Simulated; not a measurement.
# CaF2: levels of theory

The task, for CaF2: compare levels of theory.

Computed with an electronic-structure code (DFT LDA, scalar-relativistic, plane waves, PAW, and further levels as typed in the inputs, unless a step's input says otherwise).

## 1. The structure to begin with

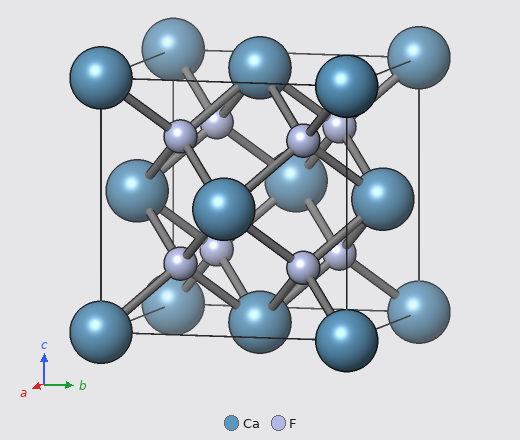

The starting structure, seen slightly off an axis (calcium blue, fluorine light blue). Atoms on the faces are drawn again on the opposite ones. The cell drawn here is the conventional one.

Coordinates:

```
CELL_PARAMETERS angstrom
0.00000 2.73100 2.73100
2.73100 0.00000 2.73100
2.73100 2.73100 0.00000
ATOMIC_POSITIONS crystal
Ca 0.00000 0.00000 0.00000
F 0.25000 0.25000 0.25000
F 0.75000 0.75000 0.75000
```

The structure rests on an entry of the Crystallography Open Database; cell or positions may have been set otherwise for this series.

## 2. Dielectric response: CaF2, no spin

File input.yaml:

```yaml
crystal:
  lattice:
    - [0.0, 2.731, 2.731]
    - [2.731, 0.0, 2.731]
    - [2.731, 2.731, 0.0]
  atoms:
    - { symbol: Ca, position: [0.0, 0.0, 0.0] }
    - { symbol: F, position: [0.25, 0.25, 0.25] }
    - { symbol: F, position: [0.75, 0.75, 0.75] }
scf:
  occupations: { method: fixed }
output: {}
hamiltonian:
  xc: lda
kpoints:
  mp_grid: { grid: [6, 6, 6] }
dielectric: {}
```

Command:

```sh
dft run input.yaml --threads 4 --pin off --max-ram 40960MiB --backend cpu --events-out ev --progress --plain --runs-dir out
```

Standard output:

```text
Warning: RAYON_NUM_THREADS=4 ignored (pool sized by the plan → 4); use --threads N
Engine: dft, x86_64-unknown-linux-gnu
Pseudopotentials: kind: paw
Pseudopotential: Ca, paw, valence charge 10, recommended cutoff 420 eV (normal), Ca.paw
Pseudopotential: F, paw, valence charge 7, recommended cutoff 420 eV (normal), F.paw
Functional definition: SPW92
  exchange = slater_x
  correlation = pw_c
Crystal: 3 atoms, lattice volume = 40.738 Å³
Basis set: ecut = 420 eV, 821 PW (Γ), exchange–correlation on 54×54×54 points (8 copies of the dense FFT grid, shifted against one another)
Bands: 16, of which v1, the nominal top of the filled ones, is band 12 counted from 1 (11 counted from 0)
Symmetry: 48 space group operations
k-points: 30 of 216 (irreducible under 8 space group operations, time reversal used)
Non-local potential: Ca, projectors of the file, l = 0: 3, l = 1: 2, l = 2: 2
Non-local potential: F, projectors of the file, l = 0: 2, l = 1: 2, l = 2: 1
PAW form: soft (Blöchl's): semilocal exchange-correlation on the pseudo side does not see the compensation charge
PAW frozen core: Ca, regenerated for the run's functional, and the local potential with it (the file was generated under x = pbe(κ = 0.804, μ = 0.2195149727645171), c = pbe(β = 0.06672455060314922))
PAW frozen core: F, regenerated for the run's functional, and the local potential with it (the file was generated under x = pbe(κ = 0.804, μ = 0.2195149727645171), c = pbe(β = 0.06672455060314922))
PAW one-centre angular grid: Ca, 110 points (default); XC on 64 Gauss nodes
PAW one-centre angular grid: F, 110 points (default); XC on 64 Gauss nodes
Initial density: superposition of atomic densities (neutral atoms: chi_scale 0, normalization atom), corrected by the library's trained network
Initial wavefunctions: pseudopotential atomic-orbital guess
Functional: x = slater, c = lda
SCF iter   1: F=—  HF=-3366.626137 eV  |F-HF|=—  |Δ(HF+E_count)|=         —  Δρ=1.95e-2  dr2=1.12e-1  ethr=1.77e-3  ⟨swp⟩=4.2  Hψ=2364  notcnv=0  defer=23
preconditioner: auto → none  [insulator: Δε(μ)=6.639 eV  Ē_g=17.980 eV  n_scr=14 (ndim 8)  ℏωp=27.3 eV  f_vac=0.118  ε∞_Penn≈3.3]
SCF iter   2: F=—  HF=-3366.599731 eV  |F-HF|=—  |Δ(HF+E_count)|=   2.64e-2  Δρ=1.09e-2  dr2=2.39e-2  ethr=4.67e-4  ⟨swp⟩=2.0  Hψ=1083  notcnv=0  defer=53
SCF iter   3: F=—  HF=-3366.592186 eV  |F-HF|=—  |Δ(HF+E_count)|=   7.54e-3  Δρ=1.97e-3  dr2=7.85e-4  ethr=9.95e-5  ⟨swp⟩=2.0  Hψ=739  notcnv=0  defer=57
SCF iter   4: F=—  HF=-3366.591935 eV  |F-HF|=—  |Δ(HF+E_count)|=   2.51e-4  Δρ=4.33e-4  dr2=2.08e-5  ethr=3.27e-6  ⟨swp⟩=3.0  Hψ=865  notcnv=0  defer=57
SCF iter   5: F=—  HF=-3366.591928 eV  |F-HF|=—  |Δ(HF+E_count)|=   7.37e-6  Δρ=3.08e-5  dr2=1.38e-7  ethr=8.65e-8  ⟨swp⟩=2.1  Hψ=685  notcnv=0  defer=27
SCF iter   6: F=—  HF=-3366.591930 eV  |F-HF|=—  |Δ(HF+E_count)|=   2.52e-6  Δρ=3.36e-6  dr2=3.23e-9  ethr=5.76e-10  ⟨swp⟩=2.0  Hψ=828  notcnv=0  defer=1
SCF iter   7: F=-3366.591930 eV  HF=-3366.591930 eV  |F-HF|=5.00e-12  |Δ(HF+E_count)|=  7.96e-10  Δρ=2.38e-7  dr2=1.34e-11  ethr=1.00e-12  ⟨swp⟩=2.6  Hψ=1992  notcnv=0
SCF 1 converged in 7 iterations: F = -3366.591930 eV  dr2 = 1.34e-11
NSCF: frozen V_eff on 2 k-points
DFPT response loops at Γ: preconditioner auto → none (the input reference at scf.mixing.eps_inf says where Resta's filter doesn't serve); β = 0.50; Broyden in place of MSR1
SCF converged after 7 iterations
Free energy (F): -3366.591930 eV
Harris-Foulkes:  -3366.591930 eV  (|F-HF|=5.00e-12)
Internal energy: -3366.591930 eV  (E = F + TS)
E sigma→0 (E₀):  -3366.591930 eV
Fermi energy:    2.890580 eV
--- Per-component energies (eV) ---
  E_band       = -193.089986
  E_kinetic    = 688.885901
  E_local      = -1787.312547  (includes V_loc(G=0)·N_el)
  E_nonlocal   = 218.035088
  E_hartree    = 630.498174
  E_xc         = -292.599892
  E_vxc        = -373.773589  (∫ρ·V_xc dr)
  E_paw        = -1191.221982  (= ΣΔE_a)
  E_vpaw       = -199.925205  (= ΣTr[D̂ρ^β])
  E_aug_tail   = 0.004021  (compensation charges beyond the density's cutoff)
  E_ewald      = -1633.390363
  E_core_change = 0.509669  (= ΣΔE_core)
  E_smearing   = -0.000000  (= −TS)
  E_closure    = -0.000000  (closes the sum)
  Σ components = -3366.591930   (vs F -3366.591930, Δ=0.00e0)
--- Band table (eV; the first three rows and the last of 30) ---
  k-point 0: bands = ["-32.6262", "-16.6533", "-15.8381", "-13.8132", "-13.8132", "-13.8132", "0.7287", "0.7287", "0.7287", "2.6315", "2.6315", "2.6315", "9.8157", "11.9369", "11.9369", "14.0858"]
  k-point 1: bands = ["-32.6172", "-16.7277", "-15.9159", "-13.8245", "-13.8245", "-13.6808", "0.8544", "0.8544", "0.9525", "2.3168", "2.5039", "2.5039", "10.4972", "11.9930", "11.9930", "13.8407"]
  k-point 2: bands = ["-32.5990", "-16.8103", "-16.1408", "-13.8471", "-13.8471", "-13.4043", "1.1440", "1.1440", "1.3811", "1.8091", "2.2217", "2.2217", "11.7575", "12.1036", "12.1036", "13.5616"]
  k-point 29: bands = ["-32.5778", "-16.8548", "-16.4328", "-13.9280", "-13.6580", "-13.2482", "0.3585", "0.9243", "1.5100", "2.1624", "2.5776", "2.8277", "11.0086", "12.5046", "12.6530", "13.0878"]
--- Dielectric response (ions clamped): 1 representative field direction + reference, on 30 of 216 k-points (Σ response iterations 7) ---
  k mesh reduced under 8 symmetry operations, with k and −k counted as one. Each operation leaves every solved perturbation unchanged. A smaller set is not considered because the run solves the response to a homogeneous field
  ε∞ (high-frequency dielectric tensor):
        2.318993    -0.000000    -0.000000
        0.000000     2.318993    -0.000000
        0.000000    -0.000000     2.318993
  Born effective charges Z* (e; rows j = field, columns β = displacement):
    site 0:
         2.36358    0.00000   -0.00000
        -0.00000    2.36358   -0.00000
         0.00000    0.00000    2.36358
    site 1:
        -1.18179   -0.00000    0.00000
         0.00000   -1.18179    0.00000
         0.00000   -0.00000   -1.18179
    site 2:
        -1.18179   -0.00000    0.00000
         0.00000   -1.18179    0.00000
         0.00000   -0.00000   -1.18179
  Z* charge neutrality: 8.685e-6 e pre-enforcement
  k-mesh period / interband length: 23.2 Å / 0.87 Å = 26.50 at k = (0.0000, 0.0000, 0.0000), direct gap 7.184 eV — 14 or more, which is no proof of convergence
```

Run time: 2.4 s. Hardware: 4 threads of Intel Xeon Platinum 8488C (Sapphire Rapids), shared host; peak memory 0.41 GiB.

## 3. Dielectric response: PBE

input.yaml, as its differences from that of step 2:

```diff
@@ -13,3 +13,3 @@
 hamiltonian:
-  xc: lda
+  xc: pbe
 kpoints:
```

Command:

```sh
dft run input.yaml --threads 4 --pin off --max-ram 40960MiB --backend cpu --events-out ev --progress --plain --runs-dir out
```

Standard output:

```text
Warning: RAYON_NUM_THREADS=4 ignored (pool sized by the plan → 4); use --threads N
Engine: dft, x86_64-unknown-linux-gnu
Pseudopotentials: kind: paw
Pseudopotential: Ca, paw, valence charge 10, recommended cutoff 420 eV (normal), Ca.paw
Pseudopotential: F, paw, valence charge 7, recommended cutoff 420 eV (normal), F.paw
Functional definition: PBE
  parameter kappa = 0.804
  parameter beta = 0.06672455060314922
  exchange = pbe_x(kappa = kappa, mu = beta*pi^2/3)
  correlation = pbe_c(beta = beta)
Crystal: 3 atoms, lattice volume = 40.738 Å³
Basis set: ecut = 420 eV, 821 PW (Γ), exchange–correlation on 54×54×54 points (8 copies of the dense FFT grid, shifted against one another)
Bands: 16, of which v1, the nominal top of the filled ones, is band 12 counted from 1 (11 counted from 0)
Symmetry: 48 space group operations
k-points: 30 of 216 (irreducible under 8 space group operations, time reversal used)
Non-local potential: Ca, projectors of the file, l = 0: 3, l = 1: 2, l = 2: 2
Non-local potential: F, projectors of the file, l = 0: 2, l = 1: 2, l = 2: 1
PAW form: soft (Blöchl's): semilocal exchange-correlation on the pseudo side does not see the compensation charge
PAW one-centre angular grid: Ca, 110 points (default); XC on 64 Gauss nodes
PAW one-centre angular grid: F, 110 points (default); XC on 64 Gauss nodes
Initial density: superposition of atomic densities (neutral atoms: chi_scale 0, normalization atom), corrected by the library's trained network
Initial wavefunctions: pseudopotential atomic-orbital guess
Functional: x = pbe(κ = 0.804, μ = 0.2195149727645171), c = pbe(β = 0.06672455060314922)
SCF iter   1: F=—  HF=-3439.803128 eV  |F-HF|=—  |Δ(HF+E_count)|=         —  Δρ=9.06e-4  dr2=2.12e-4  ethr=1.77e-3  ⟨swp⟩=4.4  Hψ=2418  notcnv=0  defer=29
preconditioner: auto → none  [insulator: Δε(μ)=7.306 eV  Ē_g=18.426 eV  n_scr=14 (ndim 8)  ℏωp=27.3 eV  f_vac=0.118  ε∞_Penn≈3.2]
SCF iter   2: F=—  HF=-3439.803489 eV  |F-HF|=—  |Δ(HF+E_count)|=   3.61e-4  Δρ=1.13e-3  dr2=3.79e-4  ethr=8.84e-7  ⟨swp⟩=2.0  Hψ=1144  notcnv=0  defer=57
SCF iter   3: F=—  HF=-3439.803421 eV  |F-HF|=—  |Δ(HF+E_count)|=   6.83e-5  Δρ=3.78e-4  dr2=4.69e-5  ethr=8.84e-7  ⟨swp⟩=2.0  Hψ=701  notcnv=0  defer=51
SCF iter   4: F=—  HF=-3439.803457 eV  |F-HF|=—  |Δ(HF+E_count)|=   3.60e-5  Δρ=6.21e-5  dr2=8.42e-7  ethr=1.96e-7  ⟨swp⟩=2.0  Hψ=703  notcnv=0  defer=43
SCF iter   5: F=—  HF=-3439.803463 eV  |F-HF|=—  |Δ(HF+E_count)|=   6.25e-6  Δρ=2.58e-5  dr2=2.10e-7  ethr=3.51e-9  ⟨swp⟩=2.0  Hψ=810  notcnv=0
SCF iter   6: F=—  HF=-3439.803463 eV  |F-HF|=—  |Δ(HF+E_count)|=   4.06e-8  Δρ=1.23e-5  dr2=5.25e-8  ethr=8.77e-10  ⟨swp⟩=2.0  Hψ=625  notcnv=0
SCF iter   7: F=—  HF=-3439.803463 eV  |F-HF|=—  |Δ(HF+E_count)|=   1.34e-8  Δρ=4.92e-6  dr2=9.02e-9  ethr=2.19e-10  ⟨swp⟩=2.1  Hψ=589  notcnv=0
SCF iter   8: F=—  HF=-3439.803463 eV  |F-HF|=—  |Δ(HF+E_count)|=   2.54e-9  Δρ=1.85e-6  dr2=1.32e-9  ethr=3.76e-11  ⟨swp⟩=2.4  Hψ=637  notcnv=0
SCF iter   9: F=—  HF=-3439.803463 eV  |F-HF|=—  |Δ(HF+E_count)|=  3.97e-10  Δρ=5.68e-7  dr2=1.25e-10  ethr=5.51e-12  ⟨swp⟩=2.2  Hψ=672  notcnv=0
SCF iter  10: F=-3439.803463 eV  HF=-3439.803463 eV  |F-HF|=9.09e-13  |Δ(HF+E_count)|=  4.18e-11  Δρ=1.67e-8  dr2=8.10e-14  ethr=1.00e-12  ⟨swp⟩=4.0  Hψ=1768  notcnv=0
SCF 1 converged in 10 iterations: F = -3439.803463 eV  dr2 = 8.10e-14
NSCF: frozen V_eff on 2 k-points
DFPT response loops at Γ: preconditioner auto → none (the input reference at scf.mixing.eps_inf says where Resta's filter doesn't serve); β = 0.50; Broyden in place of MSR1
SCF converged after 10 iterations
Free energy (F): -3439.803463 eV
Harris-Foulkes:  -3439.803463 eV  (|F-HF|=9.09e-13)
Internal energy: -3439.803463 eV  (E = F + TS)
E sigma→0 (E₀):  -3439.803463 eV
Fermi energy:    3.326496 eV
--- Per-component energies (eV) ---
  E_band       = -186.472963
  E_kinetic    = 694.017946
  E_local      = -1788.707854  (includes V_loc(G=0)·N_el)
  E_nonlocal   = 210.140359
  E_hartree    = 636.786367
  E_xc         = -299.059662
  E_vxc        = -378.627482  (∫ρ·V_xc dr)
  E_paw        = -1259.594363  (= ΣΔE_a)
  E_vpaw       = -196.872765  (= ΣTr[D̂ρ^β])
  E_aug_tail   = 0.004108  (compensation charges beyond the density's cutoff)
  E_ewald      = -1633.390363
  E_smearing   = -0.000000  (= −TS)
  E_closure    = -0.000000  (closes the sum)
  Σ components = -3439.803463   (vs F -3439.803463, Δ=0.00e0)
--- Band table (eV; the first three rows and the last of 30) ---
  k-point 0: bands = ["-32.7058", "-16.6003", "-15.8323", "-13.6442", "-13.6442", "-13.6442", "1.2229", "1.2229", "1.2229", "3.0719", "3.0719", "3.0719", "10.6272", "12.4974", "12.4974", "14.5514"]
  k-point 1: bands = ["-32.6976", "-16.6640", "-15.9044", "-13.6547", "-13.6547", "-13.5262", "1.3449", "1.3449", "1.4387", "2.7734", "2.9487", "2.9487", "11.2999", "12.5526", "12.5526", "14.3143"]
  k-point 2: bands = ["-32.6810", "-16.7304", "-16.1139", "-13.6754", "-13.6754", "-13.2783", "1.6286", "1.6286", "1.8554", "2.2844", "2.6732", "2.6732", "12.5036", "12.6603", "12.6603", "14.1250"]
  k-point 29: bands = ["-32.6618", "-16.7678", "-16.3784", "-13.7494", "-13.5097", "-13.1348", "0.8749", "1.4104", "1.9753", "2.6160", "3.0226", "3.2649", "11.6802", "13.0260", "13.1744", "13.5996"]
--- Dielectric response (ions clamped): 1 representative field direction + reference, on 30 of 216 k-points (Σ response iterations 7) ---
  k mesh reduced under 8 symmetry operations, with k and −k counted as one. Each operation leaves every solved perturbation unchanged. A smaller set is not considered because the run solves the response to a homogeneous field
  ε∞ (high-frequency dielectric tensor):
        2.281148     0.000000     0.000000
        0.000000     2.281148    -0.000000
        0.000000     0.000000     2.281148
  Born effective charges Z* (e; rows j = field, columns β = displacement):
    site 0:
         2.36996    0.00000   -0.00000
        -0.00000    2.36996   -0.00000
         0.00000    0.00000    2.36996
    site 1:
        -1.18498   -0.00000    0.00000
         0.00000   -1.18498    0.00000
         0.00000   -0.00000   -1.18498
    site 2:
        -1.18498   -0.00000    0.00000
         0.00000   -1.18498    0.00000
         0.00000   -0.00000   -1.18498
  Z* charge neutrality: 4.873e-5 e pre-enforcement
  k-mesh period / interband length: 23.2 Å / 0.85 Å = 27.38 at k = (0.0000, 0.0000, 0.0000), direct gap 7.555 eV — 14 or more, which is no proof of convergence
```

It took 2.3 s on 4 threads of Intel Xeon Platinum 8488C (Sapphire Rapids), shared host; peak memory 0.42 GiB.

## 4. Dielectric response: r2SCAN

input.yaml, as its differences from that of step 3:

```diff
@@ -13,3 +13,3 @@
 hamiltonian:
-  xc: pbe
+  xc: r2scan
 kpoints:
```

Command:

```sh
dft run input.yaml --threads 4 --pin off --max-ram 40960MiB --backend cpu --events-out ev --progress --plain --runs-dir out
```

Standard output:

```text
Warning: RAYON_NUM_THREADS=4 ignored (pool sized by the plan → 4); use --threads N
Engine: dft, x86_64-unknown-linux-gnu
Pseudopotentials: kind: paw
Pseudopotential: Ca, paw, valence charge 10, recommended cutoff 500 eV (meta_gga), Ca.paw
Pseudopotential: F, paw, valence charge 7, recommended cutoff 500 eV (meta_gga), F.paw
Functional definition: r2SCAN
  parameter k0 = 0.174
  parameter k1 = 0.065
  parameter a1 = 4.9479
  exchange = r2scan_x(k0 = k0, k1 = k1, a1 = a1)
  correlation = r2scan_c
Crystal: 3 atoms, lattice volume = 40.738 Å³
Basis set: ecut = 500 eV, 1037 PW (Γ), exchange–correlation on 120×120×120 points (64 copies of the dense FFT grid, shifted against one another)
Bands: 16, of which v1, the nominal top of the filled ones, is band 12 counted from 1 (11 counted from 0)
Symmetry: 48 space group operations
k-points: 30 of 216 (irreducible under 8 space group operations, time reversal used)
Non-local potential: Ca, projectors of the file, l = 0: 3, l = 1: 2, l = 2: 2
Non-local potential: F, projectors of the file, l = 0: 2, l = 1: 2, l = 2: 1
PAW form: soft (Blöchl's): semilocal exchange-correlation on the pseudo side does not see the compensation charge
PAW frozen core: Ca, regenerated for the run's functional (the file was generated under x = pbe(κ = 0.804, μ = 0.2195149727645171), c = pbe(β = 0.06672455060314922))
PAW frozen core: F, regenerated for the run's functional (the file was generated under x = pbe(κ = 0.804, μ = 0.2195149727645171), c = pbe(β = 0.06672455060314922))
PAW one-centre angular grid: Ca, 302 points (default); XC on 160 Gauss nodes
PAW one-centre angular grid: F, 302 points (default); XC on 160 Gauss nodes
Initial density: superposition of atomic densities (neutral atoms: chi_scale 0, normalization atom), corrected by the library's trained network
Initial wavefunctions: pseudopotential atomic-orbital guess
Functional: x = r2scan, c = r2scan; τ floored in thin density (d = 2e-4 eV/Å³)
SCF iter   1: F=—  HF=-3448.048196 eV  |F-HF|=—  |Δ(HF+E_count)|=         —  Δρ=1.01e-2  dr2=3.98e-2  dr2_τ=6.92e-2  ethr=1.77e-3  ⟨swp⟩=4.4  Hψ=2375  notcnv=0  defer=43
preconditioner: auto → none  [insulator: Δε(μ)=8.241 eV  Ē_g=19.778 eV  n_scr=14 (ndim 8)  ℏωp=27.3 eV  f_vac=0.116  ε∞_Penn≈2.9]
SCF iter   2: F=—  HF=-3448.119133 eV  |F-HF|=—  |Δ(HF+E_count)|=   7.09e-2  Δρ=6.24e-3  dr2=5.11e-3  dr2_τ=1.50e-3  ethr=1.66e-4  ⟨swp⟩=2.6  Hψ=1167  notcnv=0  defer=48
SCF iter   3: F=—  HF=-3448.117934 eV  |F-HF|=—  |Δ(HF+E_count)|=   1.20e-3  Δρ=1.79e-3  dr2=5.05e-4  dr2_τ=1.07e-4  ethr=2.13e-5  ⟨swp⟩=2.0  Hψ=858  notcnv=0  defer=53
SCF iter   4: F=—  HF=-3448.117881 eV  |F-HF|=—  |Δ(HF+E_count)|=   5.24e-5  Δρ=4.01e-4  dr2=1.73e-5  dr2_τ=7.26e-6  ethr=2.10e-6  ⟨swp⟩=3.0  Hψ=777  notcnv=0  defer=57
SCF iter   5: F=—  HF=-3448.117884 eV  |F-HF|=—  |Δ(HF+E_count)|=   2.49e-6  Δρ=3.66e-5  dr2=1.52e-7  dr2_τ=4.88e-8  ethr=7.20e-8  ⟨swp⟩=2.0  Hψ=820  notcnv=0  defer=19
SCF iter   6: F=—  HF=-3448.117886 eV  |F-HF|=—  |Δ(HF+E_count)|=   2.25e-6  Δρ=1.98e-6  dr2=5.28e-10  dr2_τ=1.16e-10  ethr=6.35e-10  ⟨swp⟩=2.9  Hψ=797  notcnv=0  defer=2
SCF iter   7: F=-3448.117886 eV  HF=-3448.117886 eV  |F-HF|=1.09e-11  |Δ(HF+E_count)|=  3.45e-10  Δρ=1.92e-7  dr2=1.13e-11  dr2_τ=1.87e-12  ethr=1.00e-12  ⟨swp⟩=4.0  Hψ=1703  notcnv=0
SCF 1 converged in 7 iterations: F = -3448.117886 eV  dr2 = 1.13e-11
NSCF: frozen V_eff on 2 k-points
DFPT response loops at Γ: preconditioner auto → none (the input reference at scf.mixing.eps_inf says where Resta's filter doesn't serve); β = 0.50; Broyden in place of MSR1
SCF converged after 7 iterations
Free energy (F): -3448.117886 eV
Harris-Foulkes:  -3448.117886 eV  (|F-HF|=1.09e-11)
Internal energy: -3448.117886 eV  (E = F + TS)
E sigma→0 (E₀):  -3448.117886 eV
Fermi energy:    2.746002 eV
--- Per-component energies (eV) ---
  E_band       = -209.397991
  E_kinetic    = 696.623732
  E_local      = -1790.446440  (includes V_loc(G=0)·N_el)
  E_nonlocal   = 208.346207
  E_hartree    = 638.309835
  E_xc         = -297.386343
  E_vxc        = -429.370183  (∫ρ·V_xc dr)
  E_paw        = -1269.893156  (= ΣΔE_a)
  E_vpaw       = -200.106417  (= ΣTr[D̂ρ^β])
  E_aug_tail   = 0.002090  (compensation charges beyond the density's cutoff)
  E_vtau       = 28.933224  (kinetic-family band-sum trace: ∫τ·v_τ [+ j·A + Jᵃ·Aᵃ] dr)
  E_ewald      = -1633.390363
  E_core_change = -0.283448  (= ΣΔE_core)
  E_smearing   = -0.000000  (= −TS)
  E_closure    = 0.000000  (closes the sum)
  Σ components = -3448.117886   (vs F -3448.117886, Δ=0.00e0)
--- Band table (eV; the first three rows and the last of 30) ---
  k-point 0: bands = ["-34.5016", "-18.3153", "-17.5687", "-14.5618", "-14.5618", "-14.5618", "0.6511", "0.6511", "0.6511", "2.4873", "2.4873", "2.4873", "10.7026", "12.7380", "12.7380", "14.9099"]
  k-point 1: bands = ["-34.4933", "-18.3582", "-17.6367", "-14.5722", "-14.5722", "-14.4684", "0.7720", "0.7720", "0.8635", "2.1988", "2.3664", "2.3664", "11.3685", "12.7859", "12.7859", "14.6680"]
  k-point 2: bands = ["-34.4767", "-18.3885", "-17.8356", "-14.5929", "-14.5929", "-14.2675", "1.0560", "1.0560", "1.2739", "1.7183", "2.0924", "2.0924", "12.6049", "12.8814", "12.8814", "14.3893"]
  k-point 29: bands = ["-34.4573", "-18.4075", "-18.0646", "-14.6664", "-14.4688", "-14.1384", "0.3017", "0.8260", "1.3904", "2.0392", "2.4516", "2.6829", "11.7318", "13.3699", "13.4062", "13.9460"]
--- Dielectric response (ions clamped): 1 representative field direction + reference, on 30 of 216 k-points (Σ response iterations 7) ---
  k mesh reduced under 8 symmetry operations, with k and −k counted as one. Each operation leaves every solved perturbation unchanged. A smaller set is not considered because the run solves the response to a homogeneous field
  ε∞ (high-frequency dielectric tensor):
        2.183551    -0.000000    -0.000000
        0.000000     2.183551    -0.000000
        0.000000     0.000000     2.183551
  Born effective charges Z* (e; rows j = field, columns β = displacement):
    site 0:
         2.34281    0.00000   -0.00000
         0.00000    2.34281    0.00000
         0.00000   -0.00000    2.34281
    site 1:
        -1.17140   -0.00000    0.00000
        -0.00000   -1.17140   -0.00000
         0.00000    0.00000   -1.17140
    site 2:
        -1.17140   -0.00000    0.00000
        -0.00000   -1.17140   -0.00000
         0.00000    0.00000   -1.17140
  Z* charge neutrality: 5.035e-4 e pre-enforcement
  k-mesh period / interband length: 23.2 Å / 0.81 Å = 28.45 at k = (0.0000, 0.0000, 0.0000), direct gap 8.215 eV — 14 or more, which is no proof of convergence
```

It took 5.8 s on 4 threads of Intel Xeon Platinum 8488C (Sapphire Rapids), shared host; peak memory 0.73 GiB.

## 5. Summary of results

```
                     quantity  value
ε∞, principal values (step 2)   2.32
ε∞, principal values (step 3)   2.28
ε∞, principal values (step 4)   2.18
```

In words: The rows set the runs side by side; convergence of the settings was not tested in this session.
